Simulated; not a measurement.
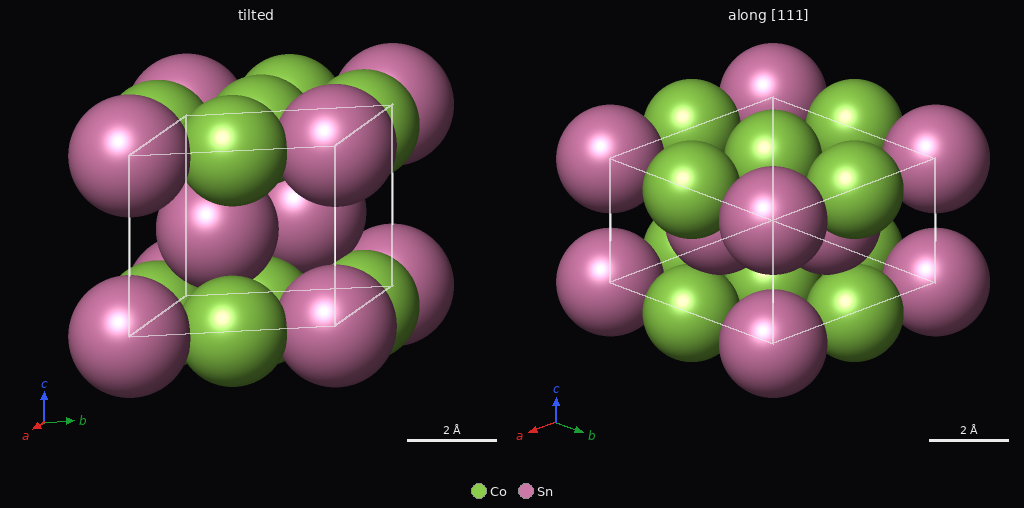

The image is a space-filling drawing of a crystal, viewed slightly off an axis and along [111]. Atoms at the boundary of the conventional unit cell (the box) are drawn once for each face, edge or corner they touch. Cell: a = 4.802 Å, b = 4.802 Å, c = 4.168 Å, α = 90.00°, β = 90.00°, γ = 120.00°.

This is CoSn. The symmetry is that of P6/mmm (No. 191), on a primitive hexagonal lattice. The cell comprises 3 formula units: 3 Co, 3 Sn. The coordination shell of Co holds six Sn and four Co (about 2.4 to 2.5 Å to Sn, 2.4 Å to Co). Sn takes two kinds of site: 2d with six Co and three Sn (about 2.5 Å to Co, 2.8 Å to Sn); 1a with six Co at about 2.4 Å.

It goes back to a structure listed in the Materials Project. The cell was then strained or its atoms displaced on purpose. It was the input of a calculation with the program.

At this level of theory the run's own cell isn't at rest (compressed, at 38 GPa), so its distances can differ from those at equilibrium, the more so the softer the solid.

The PBEsol single point behind this (6 atoms in its input) needed 21 s of wall time on 2 threads of Intel Xeon Platinum 8375C (Ice Lake), with a peak memory of 0.74 GiB. The host was shared, and the program was a development build.
